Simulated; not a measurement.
# Geometry relaxation, with input and output: ZnGa2S4 (part 2 of 2)

The same run, continued: ZnGa2S4 (I-42m, 7 atoms in the cell); DFT r2SCAN, scalar-relativistic, plane waves, PAW, no spin polarisation; cutoff 500 eV, 8×8×8 k-mesh, Gaussian smearing of 0.02 eV. The structure derives from a Materials Project entry.

Geometry of the input (Å; fractional positions):
```
-2.5973  2.5973  5.3858
2.5973  -2.5973  5.3858
2.5973  2.5973  -5.3858
Zn 0.5000  0.5000  0.0000
Ga 0.7500  0.2500  0.5000
Ga 0.2500  0.7500  0.5000
S  0.1163  0.1163  0.4780
S  0.3617  0.8837  -0.0000
S  0.6383  0.6383  0.5220
S  0.8837  0.3617  0.0000
```

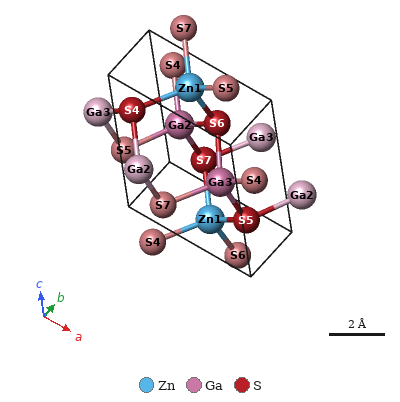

*The geometry at step 2 of the log (ball-and-stick view of the reduced cell, seen slightly off an axis; neighbours outside the cell are drawn fainter; atoms are numbered from 1 in the order of the input).*

**Log, continued**
```
SCF iter   1: F=—  HF=-14535.651156 eV  |F-HF|=—  |Δ(HF+E_count)|=         —  Δρ=6.50e-5  dr2=5.20e-6  dr2_τ=1.22e-5  ethr=9.91e-9  ⟨swp⟩=3.0  Hψ=11511  notcnv=0
preconditioner: auto → Resta (q_TF=auto, 2.367 Å⁻¹)  ε∞=4.1  [insulator: Δε(μ)=2.488 eV  Ē_g=13.672 eV  σ=0.020 eV  W_gap=1.00  n_scr=32 (ndim 8)  ℏωp=24.2 eV  f_vac=0.013  D(μ)=0.00/eV (n_scr^D=0)  ε∞_Penn≈4.1]
SCF iter   2: F=—  HF=-14535.651166 eV  |F-HF|=—  |Δ(HF+E_count)|=   9.17e-6  Δρ=3.69e-5  dr2=1.44e-6  dr2_τ=2.06e-8  ethr=8.39e-9  ⟨swp⟩=2.0  Hψ=3481  notcnv=0
SCF iter   3: F=—  HF=-14535.651166 eV  |F-HF|=—  |Δ(HF+E_count)|=   5.01e-7  Δρ=1.12e-5  dr2=1.23e-7  dr2_τ=3.84e-9  ethr=2.33e-9  ⟨swp⟩=2.4  Hψ=3574  notcnv=0
SCF iter   4: F=—  HF=-14535.651166 eV  |F-HF|=—  |Δ(HF+E_count)|=   3.83e-8  Δρ=6.28e-6  dr2=3.72e-8  dr2_τ=7.12e-10  ethr=1.98e-10  ⟨swp⟩=2.0  Hψ=4071  notcnv=0
SCF iter   5: F=—  HF=-14535.651166 eV  |F-HF|=—  |Δ(HF+E_count)|=   8.47e-9  Δρ=1.72e-6  dr2=3.05e-9  dr2_τ=9.15e-11  ethr=6.00e-11  ⟨swp⟩=2.0  Hψ=3238  notcnv=0
SCF iter   6: F=-14535.651166 eV  HF=-14535.651166 eV  |F-HF|=8.64e-10  |Δ(HF+E_count)|=   3.84e-9  Δρ=8.21e-7  dr2=7.36e-10  dr2_τ=1.67e-11  ethr=2.71e-12  ⟨swp⟩=7.0  Hψ=12419  notcnv=0
SCF 3 converged in 6 iterations: F = -14535.651166 eV  dr2 = 7.36e-10
relax step   3: F+E_penalty+E_count = -14535.65116612 eV  Δ(F+E_penalty+E_count) = -2.538e-5 eV  max|allowed force component| = 5.415e-4 eV/Å  Δτ_max = 0.0008 Å  P = +0.005 GPa  Ω = 145.519 Å³  energy of the carried Pulay correction = -4.565e-5 eV  (6 SCF iters, dr2 threshold 1.68e-9 eV, accepted)
Initial wavefunctions: pseudopotential atomic-orbital guess (no wavefunctions were taken with the density)
iter 1 solved again at ethr=1.72e-7 eV; its pass at ethr=3.10e-3 eV (dr2=1.07e-4 eV) is discarded
SCF iter   1: F=—  HF=-14535.651206 eV  |F-HF|=—  |Δ(HF+E_count)|=         —  Δρ=4.12e-5  dr2=4.62e-8  dr2_τ=5.80e-9  ethr=1.72e-7  ⟨swp⟩=3.9  Hψ=15724  notcnv=0
eigensolver tolerance schedule: the retry pair's looser diagonalisation over-reported the residual by 2305.64 of it (diagonalisation noise at 0.15 of the residual, at the tolerance the schedule requests for it); recorded, not acted on — ethr = c·dr2/N_el stays at c = 1.0e-1
SCF iter   2: F=—  HF=-14535.651213 eV  |F-HF|=—  |Δ(HF+E_count)|=   6.49e-6  Δρ=2.08e-5  dr2=1.27e-8  dr2_τ=1.85e-7  ethr=7.45e-11  ⟨swp⟩=2.7  Hψ=4245  notcnv=0
SCF iter   3: F=—  HF=-14535.651214 eV  |F-HF|=—  |Δ(HF+E_count)|=   1.40e-6  Δρ=1.19e-6  dr2=9.02e-10  dr2_τ=4.91e-10  ethr=2.05e-11  ⟨swp⟩=2.0  Hψ=4071  notcnv=0
SCF iter   4: F=—  HF=-14535.651214 eV  |F-HF|=—  |Δ(HF+E_count)|=   4.06e-9  Δρ=3.07e-7  dr2=1.31e-10  dr2_τ=9.31e-12  ethr=1.46e-12  ⟨swp⟩=2.0  Hψ=4071  notcnv=0
SCF iter   5: F=-14535.651214 eV  HF=-14535.651214 eV  |F-HF|=4.73e-11  |Δ(HF+E_count)|=  8.19e-11  Δρ=1.52e-7  dr2=3.03e-11  dr2_τ=8.43e-13  ethr=1.00e-12  ⟨swp⟩=6.0  Hψ=10459  notcnv=0
SCF 4 converged in 5 iterations: F = -14535.651214 eV  dr2 = 3.03e-11
relax step   4: F+E_penalty+E_count = -14535.65121433 eV  Δ(F+E_penalty+E_count) = -4.822e-5 eV  max|allowed force component| = 5.360e-4 eV/Å  Δτ_max = 0.0000 Å  P = +0.006 GPa  Ω = 145.519 Å³  stress off target by 7.06e-3 GPa  SCF on the basis re-selected at this cell (its energy is not comparable with the rows above)  (5 SCF iters)
basis re-selected at this cell: Δ(F+E_penalty+E_count) = -4.822e-5 eV, ΔP = +0.000 GPa vs the last step (what re-selecting the basis moved, of the pressure what is left beyond the Pulay correction that the steps carried, after the strain that the cell walked since its last selection, with what the two solves' SCF thresholds leave and, on support functions, any second-order correction that the steps lacked; it is no measure of the basis error at this ecutwfc). This SCF's stress stands 7.06e-3 GPa from its target on what of the cell is left free (relax.cell.stress_tol is 5.00e-2 GPa) and its largest allowed force component is 5.36e-4 eV/Å (relax.f_tol is 5.00e-3 eV/Å): within both
SCF converged after 5 iterations
Free energy (F): -14535.651214 eV
Harris-Foulkes:  -14535.651214 eV  (|F-HF|=4.73e-11)
Internal energy: -14535.651214 eV  (E = F + TS)
E sigma→0 (E₀):  -14535.651214 eV
Fermi energy:    6.499764 eV
--- Per-component energies (eV) ---
  E_band       = -199.029164
  E_kinetic    = 786.576652
  E_local      = -7043.575375  (includes V_loc(G=0)·N_el)
  E_nonlocal   = 1590.624198
  E_hartree    = 3140.076879
  E_xc         = -614.019648
  E_vxc        = -548.261368  (∫ρ·V_xc dr)
  E_paw        = -8301.979269  (= ΣΔE_a)
  E_vpaw       = -1291.218130  (= ΣTr[D̂ρ^β])
  E_aug_tail   = -0.000127  (compensation charges beyond the density's cutoff)
  E_vtau       = 26.671183  (kinetic-family band-sum trace: ∫τ·v_τ [+ j·A + Jᵃ·Aᵃ] dr)
  E_ewald      = -4091.426700
  E_core_change = -1.927825  (= ΣΔE_core)
  E_smearing   = -0.000000  (= −TS)
  E_closure    = 0.000000  (closes the sum)
  Σ components = -14535.651214   (vs F -14535.651214, Δ=0.00e0)
--- Forces (eV/Å), atoms counted from 1 ---
  atom   1  Zn     0.00000000     0.00000000     0.00000000
  atom   2  Ga    -0.00000000    -0.00000000     0.00000000
  atom   3  Ga    -0.00000000     0.00000000     0.00000000
  atom   4  S     -0.00053604    -0.00053604    -0.00037533
  atom   5  S      0.00053604    -0.00053604     0.00037533
  atom   6  S      0.00053604     0.00053604    -0.00037533
  atom   7  S     -0.00053604     0.00053604     0.00037533
  max |Σ_I F_I| component: 1.65e-17 eV/Å
--- Stress (GPa, compression-positive) ---
        0.007061       0.000000       0.000000
        0.000000       0.007061      -0.000000
        0.000000      -0.000000       0.002458
  P = ⅓ Tr σ = 0.0055 GPa (0.055 kbar)
--- Band table (eV; the first three rows and the last of 59) ---
  k-point 0: bands = ["-9.7460", "-9.7327", "-9.7327", "-9.5131", "-9.5131", "-9.4421", "-9.4401", "-9.4233", "-9.4071", "-9.3763", "-8.8229", "-6.7898", "-6.6333", "-6.6333", "-1.4351", "-0.9969", "-0.9368", "-0.9267", "-0.8499", "-0.8499", "-0.3663", "1.3807", "2.2564", "2.2564", "2.3147", "2.6073", "2.8736", "2.8736", "5.0125", "5.2557", "5.2557", "7.7437", "8.6368", "9.9507", "10.4555", "10.8903", "10.8903", "11.9412"]
  k-point 1: bands = ["-9.7429", "-9.7370", "-9.7198", "-9.5503", "-9.5125", "-9.4506", "-9.4394", "-9.4195", "-9.4090", "-9.3793", "-8.6785", "-6.7833", "-6.7719", "-6.6842", "-1.3319", "-1.0132", "-0.9294", "-0.9146", "-0.8471", "-0.8169", "-0.3177", "1.3290", "1.6162", "2.1592", "2.5927", "2.7513", "2.9968", "3.2760", "4.5904", "4.8156", "5.2427", "8.2391", "9.2177", "10.1906", "10.3001", "10.9351", "11.0951", "11.6919"]
  k-point 2: bands = ["-9.7482", "-9.7402", "-9.6874", "-9.6075", "-9.5112", "-9.4767", "-9.4327", "-9.4130", "-9.4100", "-9.3864", "-8.3128", "-7.1015", "-6.8107", "-6.7530", "-1.2935", "-1.0992", "-0.9255", "-0.8932", "-0.8084", "-0.7590", "-0.2725", "0.9417", "1.5134", "1.8067", "3.0379", "3.0467", "3.3594", "3.8217", "3.9712", "4.2295", "5.1898", "8.7466", "9.6569", "10.0907", "10.8992", "11.0685", "11.4536", "11.8641"]
  k-point 58: bands = ["-9.7746", "-9.7286", "-9.7286", "-9.5136", "-9.5136", "-9.4399", "-9.4396", "-9.4239", "-9.4089", "-9.3763", "-8.4065", "-7.4282", "-6.6559", "-6.6559", "-1.8300", "-1.2446", "-0.9112", "-0.9112", "-0.7863", "-0.5776", "0.8635", "1.6905", "1.8185", "2.7469", "2.7469", "3.1409", "3.2257", "3.2257", "3.6618", "4.5761", "4.5761", "8.4278", "8.7738", "8.7738", "9.1545", "9.1607", "9.9129", "11.3996"]
--- Relaxed structure (3 steps of the walk, 3 accepted, 1 SCFs on fresh bases) ---
  F+E_penalty+E_count = -14535.65121433 eV   max|allowed force component| = 5.360e-4 eV/Å   (the final SCF, on the basis selected at the relaxed cell)
  cell:  # Å, volume = 145.5190 Å³
    - [-2.595770658063031, 2.595770658063031, 5.399169835856653]
    - [2.595770658063031, -2.595770658063031, 5.399169835856653]
    - [2.595770658063031, 2.595770658063031, -5.399169835856653]
  atoms:
    - { symbol: Zn, position: [0.5, 0.5, -8.944949046702013e-21] }
    - { symbol: Ga, position: [0.75, 0.25, 0.5] }
    - { symbol: Ga, position: [0.25, 0.75, 0.5] }
    - { symbol: S, position: [0.11616447789528153, 0.11616447789528153, 0.47829048377678307] }
    - { symbol: S, position: [0.3621260058815015, 0.8838355221047185, 0.0] }
    - { symbol: S, position: [0.6378739941184987, 0.6378739941184987, 0.5217095162232169] }
    - { symbol: S, position: [0.8838355221047185, 0.3621260058815015, 0.0] }
```

**Trajectory as extended XYZ (Å, eV, eV/Å), 4 frames, from step=1 to step=4**
```
7
Lattice="-2.5973 2.5973 5.3858 2.5973 -2.5973 5.3858 2.5973 2.5973 -5.3858" Properties=species:S:1:pos:R:3:forces:R:3 step=1 energy=-14535.65100 pressure_GPa=0.03
Zn    0.0000    0.0000    5.3858    0.0000   0.0000   0.0000
Ga    0.0000    2.5973    2.6929    0.0000   0.0000   0.0000
Ga    2.5973    0.0000    2.6929    0.0000   0.0000   0.0000
S     1.2416    1.2416   -1.3217   -0.0028  -0.0028  -0.0184
S     1.3557   -1.3557    6.7075    0.0028  -0.0028   0.0184
S     1.3557    1.3557    4.0641    0.0028   0.0028  -0.0184
S    -1.3557    1.3557    6.7075   -0.0028   0.0028   0.0184
7
Lattice="-2.5967 2.5967 5.3957 2.5967 -2.5967 5.3957 2.5967 2.5967 -5.3957" Properties=species:S:1:pos:R:3:forces:R:3 step=2 energy=-14535.65114 pressure_GPa=-0.00
Zn    0.0000    0.0000    5.3957    0.0000   0.0000   0.0000
Ga    0.0000    2.5967    2.6978    0.0000   0.0000   0.0000
Ga    2.5967    0.0000    2.6978    0.0000   0.0000   0.0000
S     1.2424    1.2424   -1.3266   -0.0036  -0.0036  -0.0052
S     1.3543   -1.3543    6.7223    0.0036  -0.0036   0.0052
S     1.3543    1.3543    4.0691    0.0036   0.0036  -0.0052
S    -1.3543    1.3543    6.7223   -0.0036   0.0036   0.0052
7
Lattice="-2.5958 2.5958 5.3992 2.5958 -2.5958 5.3992 2.5958 2.5958 -5.3992" Properties=species:S:1:pos:R:3:forces:R:3 step=3 energy=-14535.65117 pressure_GPa=0.01
Zn    0.0000    0.0000    5.3992    0.0000   0.0000   0.0000
Ga    0.0000    2.5958    2.6996    0.0000   0.0000   0.0000
Ga    2.5958    0.0000    2.6996    0.0000   0.0000   0.0000
S     1.2415    1.2415   -1.3280   -0.0005  -0.0005  -0.0004
S     1.3542   -1.3542    6.7272    0.0005  -0.0005   0.0004
S     1.3542    1.3542    4.0712    0.0005   0.0005  -0.0004
S    -1.3542    1.3542    6.7272   -0.0005   0.0005   0.0004
7
Lattice="-2.5958 2.5958 5.3992 2.5958 -2.5958 5.3992 2.5958 2.5958 -5.3992" Properties=species:S:1:pos:R:3:forces:R:3 step=4 energy=-14535.65121 pressure_GPa=0.01
Zn    0.0000    0.0000    5.3992    0.0000   0.0000   0.0000
Ga    0.0000    2.5958    2.6996    0.0000   0.0000   0.0000
Ga    2.5958    0.0000    2.6996    0.0000   0.0000   0.0000
S     1.2415    1.2415   -1.3280   -0.0005  -0.0005  -0.0004
S     1.3542   -1.3542    6.7272    0.0005  -0.0005   0.0004
S     1.3542    1.3542    4.0712    0.0005   0.0005  -0.0004
S    -1.3542    1.3542    6.7272   -0.0005   0.0005   0.0004
```

**Summary**

- outcome: converged
- space group (tolerance 0.01 Å): I-42m (121)
- electrons treated: 62
- free energy: −14535.6512 eV
- Fermi energy: 6.500 eV
- gap on the k-point mesh: 2.49 eV
- pressure: 0.01 GPa
- final volume: 145.52 Å³
- largest force (length of the vector) at the end: 0.001 eV/Å
- final cell: a = 6.529 Å, b = 6.529 Å, c = 6.529 Å, α = 133.15°, β = 133.15°, γ = 68.42°
- hardware: 2 threads of AMD EPYC (Zen 3), 192 GiB of memory available, shared host
- wall time: 1.7 min (CPU time 3.4 min)
- peak memory: 1.1 GiB
